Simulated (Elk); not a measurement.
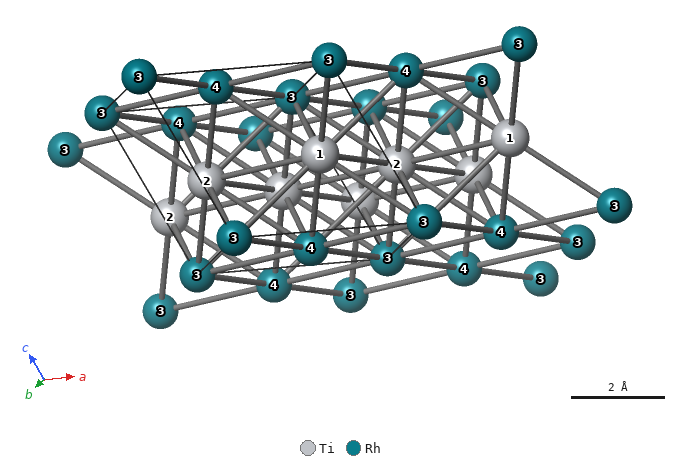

Fig. 1: The structure as given in the input (ball-and-stick view of the reduced cell, repeated 2 × 2 × 1, seen at an oblique angle; atoms are numbered from 1 in the order of the input). Near neighbours in the crystal (not all of them lie inside the picture): Ti has 8 Rh at 2.70 Å and 4 Ti at 2.99 Å; Rh has 4 Rh at 2.99 Å and 8 Ti at 2.70 Å.

## Single-point calculation of TiRh

TiRh (4 atoms in the cell), computed with DFT, PBE, all-electron APW+lo, core hole, Dirac cores, scalar-relativistic bands, no spin polarisation (Elk 11.2.3 (patched build)).

The structure derives from an entry of the Crystallography Open Database. It belongs to a series of runs on one base structure; here: hole of 1 electron in 1s of atom 1 (Ti).

**Standard output**
```
┌─────────────────────────────────┐
│ Elk code version 11.2.3 started │
└─────────────────────────────────┘

Info(readinput): the functional depends on the density's gradient
 twice the muffin-tin radial points are taken where nrmtscf is not given

┌──────────────────┐
│ Current task : 0 │
└──────────────────┘

Info(findsymcrys): atomic basis shift (lattice) :
  0.7500000000      0.7500000000      0.7500000000
See GEOMETRY.OUT for new atomic positions

┌──────────────────┐
│ Elk code stopped │
└──────────────────┘
```

**INFO.OUT (set-up, first and last loops)**
```
┌─────────────────────────┐
│ Elk code version 11.2.3 │
└─────────────────────────┘

All units are atomic (Hartree, Bohr, etc.)

┌─────────────────────────────────────────────────┐
│ Ground-state run starting from atomic densities │
└─────────────────────────────────────────────────┘

Lattice vectors :
   0.000000000       5.646501660       6.330582517
   5.646501660       0.000000000       6.330582517
   5.646501660       5.646501660       0.000000000

Reciprocal lattice vectors :
 -0.5563785938      0.5563785938      0.4962564890
  0.5563785938     -0.5563785938      0.4962564890
  0.5563785938      0.5563785938     -0.4962564890

Unit cell volume      :    403.6756843
Brillouin zone volume :   0.6144789570

Muffin-tin inner radius fraction :   0.1000000000E-01

Nuclei treated as point charges

Species : 1 (Ti_h1)
 parameters loaded from : Ti_h1.in
 name : titanium
 nuclear charge    :   -22.00000000
 electronic charge :    22.00000000
 atomic mass :    87256.20317
 muffin-tin radius :    2.320000000
 number of radial points in muffin-tin :    749
 inner part over the whole radius :   0.9271053964E-02
 number on inner part of muffin-tin    :    529
 approximate nuclear radius :   0.6805665174E-04
 number of mesh points to nuclear radius :    258
 atomic positions (lattice), magnetic fields (Cartesian) :
  1 :   0.00000000  0.00000000  0.00000000    0.00000000  0.00000000  0.00000000

Species : 2 (Ti)
 parameters loaded from : Ti.in
 name : titanium
 nuclear charge    :   -22.00000000
 electronic charge :    22.00000000
 atomic mass :    87256.20317
 muffin-tin radius :    2.320000000
 number of radial points in muffin-tin :    749
 inner part over the whole radius :   0.9271053964E-02
 number on inner part of muffin-tin    :    529
 approximate nuclear radius :   0.6805665174E-04
 number of mesh points to nuclear radius :    258
 atomic positions (lattice), magnetic fields (Cartesian) :
  1 :   0.50000000  0.50000000  0.50000000    0.00000000  0.00000000  0.00000000

Species : 3 (Rh)
 parameters loaded from : Rh.in
 name : rhodium
 nuclear charge    :   -45.00000000
 electronic charge :    45.00000000
 atomic mass :    187585.2511
 muffin-tin radius :    2.510000000
 number of radial points in muffin-tin :    897
 inner part over the whole radius :   0.9355030209E-02
 number on inner part of muffin-tin    :    641
 approximate nuclear radius :   0.8524867730E-04
 number of mesh points to nuclear radius :    333
 atomic positions (lattice), magnetic fields (Cartesian) :
  1 :  -0.25000000 -0.25000000 -0.25000000    0.00000000  0.00000000  0.00000000
  2 :   0.25000000  0.25000000  0.25000000    0.00000000  0.00000000  0.00000000

Total number of atoms per unit cell :    4
Total muffin-tin volume :    237.0890358
 ratio of muffin-tin to unit cell volume :   0.5873255315

Spin treatment :
 spin-unpolarised

Number of Bravais lattice symmetries :   16
Number of crystal symmetries         :   16
Crystal has inversion symmetry
Real symmetric eigensolver will be used

k-point grid :      7     7     7
k-point offset :    0.000000000       0.000000000       0.000000000
k-point set is reduced with full crystal symmetry group
Total number of k-points :       40

Muffin-tin radius times maximum |G+k| :    7.000000000
 using average radius
Maximum |G+k| for APW functions       :    2.898550725
Maximum (1/2)|G+k|²                   :    4.200798152
Maximum |G| for potential and density :    12.00000000
Constant for pseudocharge density :    8
 order of it for each species :   15  15  15
 order of it for pair densities of each species (exact exchange by exxq0 0: 15) :    9   9  10
Radial integration step length :    4

G-vector grid sizes :     35    35    32
Number of G-vectors :    11757

Maximum angular momentum used for
 APW functions            :    8
 outer part of muffin-tin :    6
 inner part of muffin-tin :    3

Total nuclear charge    :   -134.0000000
Total core charge       :    75.00000000
Total valence charge    :    59.00000000
Total excess charge     :    0.000000000
Total electronic charge :    134.0000000

Effective Wigner radius, rₛ :   0.8959416525

Number of empty states         :     20
Total number of valence states :     50
Total number of core states    :     76

Third-order local-orbitals added for an l without core states : T
Total number of local-orbitals :     72

Exchange-correlation functional :     20     0     0
 Perdew-Burke-Ernzerhof, Phys. Rev. Lett. 77, 3865 (1996)
 gradient requirement :    1
 generalised gradient approximation (GGA)

Smearing type :    3
 Fermi-Dirac
Smearing width :   0.3000000000E-02
Effective electronic temperature (K) :    947.3250744

Mixing type :    3
 Broyden mixing, J. Phys. A: Math. Gen. 17, L317 (1984)

Kohn-Sham potential initialised from atomic data

┌──────────────────────────────┐
│ Self-consistent loop started │
└──────────────────────────────┘

┌─────────────────┐
│ Loop number : 1 │
└─────────────────┘

Energies :
 Fermi                       :     0.25400674859540
 sum of occupied eigenvalues :     -6563.6089501703
 electron kinetic            :      11495.338833496
 core electron kinetic       :      11061.866095177
 Coulomb                     :     -22235.927387041
 Coulomb potential           :     -17626.035198086
 nuclear-nuclear             :     -1482.9893822029
 electron-nuclear            :     -23927.007952252
 Hartree                     :      3174.0699474133
 Madelung                    :     -13422.909787999
 xc potential                :     -432.91258558078
 exchange                    :     -348.13813155397
 correlation                 :     -6.7717393595638
 electron entropic           :    -0.50097509727965E-02
 total energy                :     -11095.503434210

Charges :
 core                        :    75.00000000
 valence                     :    59.00000000
 interstitial                :    6.625701552
 muffin-tins (core leakage)
  species : 1 (Ti_h1)
   atom 1                    :    20.90922701     ( -0.6760702824E-06)
  species : 2 (Ti)
   atom 1                    :    20.33054066     ( -0.7500104360E-06)
  species : 3 (Rh)
   atom 1                    :    43.06726539     ( -0.1110921037E-05)
   atom 2                    :    43.06726539     ( -0.1110921037E-05)
 total in muffin-tins        :    127.3742984
 total calculated charge     :    133.9994329
 total charge                :    134.0000000
 error                       :   0.5670968851E-03

┌─────────────────┐
│ Loop number : 2 │
└─────────────────┘

Energies :
 Fermi                       :     0.25499008488769
 sum of occupied eigenvalues :     -6563.8600874276
 electron kinetic            :      11496.151244741
 core electron kinetic       :      11061.903000474
 Coulomb                     :     -22236.802338246
 Coulomb potential           :     -17624.759812020
 nuclear-nuclear             :     -1482.9893822029
 electron-nuclear            :     -23930.078594347
 Hartree                     :      3176.2656383046
 Madelung                    :     -13424.422432236
 xc potential                :     -435.25152014822
 exchange                    :     -348.18553688571
 correlation                 :     -6.7719085428611
 electron entropic           :    -0.48867462327088E-02
 total energy                :     -11095.613425680

Charges :
 core                        :    75.00000000
 valence                     :    59.00000000
 interstitial                :    6.595607163
 muffin-tins (core leakage)
  species : 1 (Ti_h1)
   atom 1                    :    20.81084230     ( -0.6760704725E-06)
  species : 2 (Ti)
   atom 1                    :    20.30675513     ( -0.7500120862E-06)
  species : 3 (Rh)
   atom 1                    :    43.14339770     ( -0.1111023565E-05)
   atom 2                    :    43.14339770     ( -0.1111023565E-05)
 total in muffin-tins        :    127.4043928
 total calculated charge     :    133.9994382
 total charge                :    134.0000000
 error                       :   0.5617747453E-03

RMS change in Kohn-Sham potential (target) :   0.3477965442     (  0.1000000000E-05)
Absolute change in total energy (target)   :   0.1099914699     (  0.1000000000E-04)

[... loops left out ...]

┌──────────────────┐
│ Loop number : 19 │
└──────────────────┘

Energies :
 Fermi                       :     0.35254717119599
 sum of occupied eigenvalues :     -6555.8278608185
 electron kinetic            :      11513.541752212
 core electron kinetic       :      11061.165775947
 Coulomb                     :     -22252.370139876
 Coulomb potential           :     -17605.326144415
 nuclear-nuclear             :     -1482.9893822029
 electron-nuclear            :     -23981.654338237
 Hartree                     :      3212.2735805640
 Madelung                    :     -13449.707067668
 xc potential                :     -464.04346861569
 exchange                    :     -349.47226031833
 correlation                 :     -6.7679778799113
 electron entropic           :    -0.57752241940315E-02
 total energy                :     -11095.074401086

Charges :
 core                        :    75.00000000
 valence                     :    59.00000000
 interstitial                :    5.705543106
 muffin-tins (core leakage)
  species : 1 (Ti_h1)
   atom 1                    :    20.32609404     ( -0.6760789830E-06)
  species : 2 (Ti)
   atom 1                    :    20.16476215     ( -0.7500585468E-06)
  species : 3 (Rh)
   atom 1                    :    43.90180035     ( -0.1112696008E-05)
   atom 2                    :    43.90180035     ( -0.1112696008E-05)
 total in muffin-tins        :    128.2944569
 total calculated charge     :    133.9994058
 total charge                :    134.0000000
 error                       :   0.5942066041E-03

RMS change in Kohn-Sham potential (target) :   0.4249731382E-06 (  0.1000000000E-05)
Absolute change in total energy (target)   :   0.3513103366E-05 (  0.1000000000E-04)

Convergence targets achieved

┌──────────────────┐
│ Loop number : 20 │
└──────────────────┘

Energies :
 Fermi                       :     0.35254710748944
 sum of occupied eigenvalues :     -6555.8278643022
 electron kinetic            :      11513.541744564
 core electron kinetic       :      11061.165774919
 Coulomb                     :     -22252.370135910
 Coulomb potential           :     -17605.326153650
 nuclear-nuclear             :     -1482.9893822029
 electron-nuclear            :     -23981.654320947
 Hartree                     :      3212.2735672397
 Madelung                    :     -13449.707059085
 xc potential                :     -464.04345521653
 exchange                    :     -349.47226014226
 correlation                 :     -6.7679778746652
 electron entropic           :    -0.57752246757961E-02
 total energy                :     -11095.074404588

Charges :
 core                        :    75.00000000
 valence                     :    59.00000000
 interstitial                :    5.705543153
 muffin-tins (core leakage)
  species : 1 (Ti_h1)
   atom 1                    :    20.32609512     ( -0.6760789475E-06)
  species : 2 (Ti)
   atom 1                    :    20.16476212     ( -0.7500572927E-06)
  species : 3 (Rh)
   atom 1                    :    43.90179980     ( -0.1112696449E-05)
   atom 2                    :    43.90179980     ( -0.1112696449E-05)
 total in muffin-tins        :    128.2944568
 total calculated charge     :    133.9994058
 total charge                :    134.0000000
 error                       :   0.5942067274E-03

┌──────────────────────────────┐
│ Self-consistent loop stopped │
└──────────────────────────────┘

Wrote STATE.OUT
```

**File EVALCORE.OUT**
```
Species :    1 (Ti_h1), atom :    1
 n =  1, l =  0, k =  1 :   -187.2717419
 n =  2, l =  0, k =  1 :   -20.96972756
 n =  2, l =  1, k =  1 :   -18.07613479
 n =  2, l =  1, k =  2 :   -17.82735560

Species :    2 (Ti), atom :    1
 n =  1, l =  0, k =  1 :   -178.3535612
 n =  2, l =  0, k =  1 :   -19.19187782
 n =  2, l =  1, k =  1 :   -15.92673005
 n =  2, l =  1, k =  2 :   -15.71464675

Species :    3 (Rh), atom :    1
 n =  1, l =  0, k =  1 :   -845.7381338
 n =  2, l =  0, k =  1 :   -122.1800182
 n =  2, l =  1, k =  1 :   -113.0854971
 n =  2, l =  1, k =  2 :   -107.7707093
 n =  3, l =  0, k =  1 :   -21.44082423
 n =  3, l =  1, k =  1 :   -17.88193803
 n =  3, l =  1, k =  2 :   -16.96745493
 n =  3, l =  2, k =  2 :   -10.66911663
 n =  3, l =  2, k =  3 :   -10.48873709

Species :    3 (Rh), atom :    2
 n =  1, l =  0, k =  1 :   -845.7381338
 n =  2, l =  0, k =  1 :   -122.1800182
 n =  2, l =  1, k =  1 :   -113.0854971
 n =  2, l =  1, k =  2 :   -107.7707093
 n =  3, l =  0, k =  1 :   -21.44082423
 n =  3, l =  1, k =  1 :   -17.88193803
 n =  3, l =  1, k =  2 :   -16.96745493
 n =  3, l =  2, k =  2 :   -10.66911663
 n =  3, l =  2, k =  3 :   -10.48873709
```

**File LINENGY.OUT**
```
Species : 1 (Ti_h1), atom : 1
 APW functions :
  l = 0, energy derivative = 0 :   0.1500000000
  l = 1, energy derivative = 0 :   0.1500000000
  l = 2, energy derivative = 0 :   0.1500000000
  l = 3, energy derivative = 0 :   0.1500000000
  l = 4, energy derivative = 0 :   0.1500000000
  l = 5, energy derivative = 0 :   0.1500000000
  l = 6, energy derivative = 0 :   0.1500000000
  l = 7, energy derivative = 0 :   0.1500000000
  l = 8, energy derivative = 0 :   0.1500000000
 local-orbital functions :
  l.o. = 1, l = 0, energy derivative = 0 :   0.1500000000
  l.o. = 1, l = 0, energy derivative = 1 :   0.1500000000
  l.o. = 2, l = 1, energy derivative = 0 :   0.1500000000
  l.o. = 2, l = 1, energy derivative = 1 :   0.1500000000
  l.o. = 3, l = 2, energy derivative = 0 :   0.1500000000
  l.o. = 3, l = 2, energy derivative = 1 :   0.1500000000
  l.o. = 4, l = 0, energy derivative = 0 :   0.1500000000
  l.o. = 4, l = 0, energy derivative = 0 :   -1.936034468
  l.o. = 5, l = 1, energy derivative = 0 :   0.1500000000
  l.o. = 5, l = 1, energy derivative = 0 :   -1.052521717
  l.o. = 6, l = 2, energy derivative = 0 :   0.1500000000
  l.o. = 6, l = 2, energy derivative = 1 :   0.1500000000
  l.o. = 6, l = 2, energy derivative = 2 :   0.1500000000

Species : 2 (Ti), atom : 1
 APW functions :
  l = 0, energy derivative = 0 :   0.1500000000
  l = 1, energy derivative = 0 :   0.1500000000
  l = 2, energy derivative = 0 :   0.1500000000
  l = 3, energy derivative = 0 :   0.1500000000
  l = 4, energy derivative = 0 :   0.1500000000
  l = 5, energy derivative = 0 :   0.1500000000
  l = 6, energy derivative = 0 :   0.1500000000
  l = 7, energy derivative = 0 :   0.1500000000
  l = 8, energy derivative = 0 :   0.1500000000
 local-orbital functions :
  l.o. = 1, l = 0, energy derivative = 0 :   0.1500000000
  l.o. = 1, l = 0, energy derivative = 1 :   0.1500000000
  l.o. = 2, l = 1, energy derivative = 0 :   0.1500000000
  l.o. = 2, l = 1, energy derivative = 1 :   0.1500000000
  l.o. = 3, l = 2, energy derivative = 0 :   0.1500000000
  l.o. = 3, l = 2, energy derivative = 1 :   0.1500000000
  l.o. = 4, l = 0, energy derivative = 0 :   0.1500000000
  l.o. = 4, l = 0, energy derivative = 0 :   -1.755649315
  l.o. = 5, l = 1, energy derivative = 0 :   0.1500000000
  l.o. = 5, l = 1, energy derivative = 0 :  -0.8779913016
  l.o. = 6, l = 2, energy derivative = 0 :   0.1500000000
  l.o. = 6, l = 2, energy derivative = 1 :   0.1500000000
  l.o. = 6, l = 2, energy derivative = 2 :   0.1500000000

Species : 3 (Rh), atom : 1
 APW functions :
  l = 0, energy derivative = 0 :   0.1500000000
  l = 1, energy derivative = 0 :   0.1500000000
  l = 2, energy derivative = 0 :   0.1500000000
  l = 3, energy derivative = 0 :   0.1500000000
  l = 4, energy derivative = 0 :   0.1500000000
  l = 5, energy derivative = 0 :   0.1500000000
  l = 6, energy derivative = 0 :   0.1500000000
  l = 7, energy derivative = 0 :   0.1500000000
  l = 8, energy derivative = 0 :   0.1500000000
 local-orbital functions :
  l.o. = 1, l = 0, energy derivative = 0 :   0.1500000000
  l.o. = 1, l = 0, energy derivative = 1 :   0.1500000000
  l.o. = 2, l = 1, energy derivative = 0 :   0.1500000000
  l.o. = 2, l = 1, energy derivative = 1 :   0.1500000000
  l.o. = 3, l = 2, energy derivative = 0 :   0.1500000000
  l.o. = 3, l = 2, energy derivative = 1 :   0.1500000000
  l.o. = 4, l = 0, energy derivative = 0 :   0.1500000000
  l.o. = 4, l = 0, energy derivative = 0 :   -2.542927793
  l.o. = 5, l = 1, energy derivative = 0 :   0.1500000000
  l.o. = 5, l = 1, energy derivative = 0 :   -1.361973630
  l.o. = 6, l = 2, energy derivative = 0 :   0.1500000000
  l.o. = 6, l = 2, energy derivative = 0 :   0.3191588938

Species : 3 (Rh), atom : 2
 APW functions :
  l = 0, energy derivative = 0 :   0.1500000000
  l = 1, energy derivative = 0 :   0.1500000000
  l = 2, energy derivative = 0 :   0.1500000000
  l = 3, energy derivative = 0 :   0.1500000000
  l = 4, energy derivative = 0 :   0.1500000000
  l = 5, energy derivative = 0 :   0.1500000000
  l = 6, energy derivative = 0 :   0.1500000000
  l = 7, energy derivative = 0 :   0.1500000000
  l = 8, energy derivative = 0 :   0.1500000000
 local-orbital functions :
  l.o. = 1, l = 0, energy derivative = 0 :   0.1500000000
  l.o. = 1, l = 0, energy derivative = 1 :   0.1500000000
  l.o. = 2, l = 1, energy derivative = 0 :   0.1500000000
  l.o. = 2, l = 1, energy derivative = 1 :   0.1500000000
  l.o. = 3, l = 2, energy derivative = 0 :   0.1500000000
  l.o. = 3, l = 2, energy derivative = 1 :   0.1500000000
  l.o. = 4, l = 0, energy derivative = 0 :   0.1500000000
  l.o. = 4, l = 0, energy derivative = 0 :   -2.542927793
  l.o. = 5, l = 1, energy derivative = 0 :   0.1500000000
  l.o. = 5, l = 1, energy derivative = 0 :   -1.361973630
  l.o. = 6, l = 2, energy derivative = 0 :   0.1500000000
  l.o. = 6, l = 2, energy derivative = 0 :   0.3191588938
```

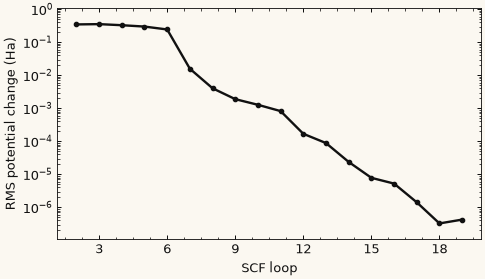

Fig. 2: Convergence of the self-consistent field: RMS potential change against the SCF loop. The residual falls almost steadily, with no more than small rises.

This output came from the following input.

**Input file (elk.in)**
```
tasks
  0

xctype
  20

rgkmax
  7.0

gmaxvr
  12.0

lmaxapw
  8

lmaxo
  6

lmaxi
  3

nrmtscf
  1.5

nempty
  5

epspot
  1e-06

epsengy
  1e-05

maxscl
  120

lradstp
  4

swidth
  0.003

sppath
  './'

avec
  0.00000000000 5.64650166038 6.33058251750
  5.64650166038 0.00000000000 6.33058251750
  5.64650166038 5.64650166038 0.00000000000

atoms
  3
  'Ti_h1.in'
  1
  0.250000000000 0.250000000000 0.250000000000   0.000 0.000 0.000
  'Ti.in'
  1
  0.750000000000 0.750000000000 0.750000000000   0.000 0.000 0.000
  'Rh.in'
  2
  0.000000000000 0.000000000000 0.000000000000   0.000 0.000 0.000
  0.500000000000 0.500000000000 0.500000000000   0.000 0.000 0.000

ngridk
  7 7 7
```

Launch command:
```bash
OMP_NUM_THREADS=1 elk
```

**Summary**

| quantity | value |
| --- | --- |
| outcome | converged |
| space group (tolerance 0.01 Å) | P4/mmm (123) |
| total energy | −11095.074405 hartree |
| Fermi energy | 0.352547 hartree |
| hardware | 1 thread of Arm Neoverse V1, 24 GiB of memory available, shared host |
| wall time | 38 s |
| peak memory | 0.07 GiB |
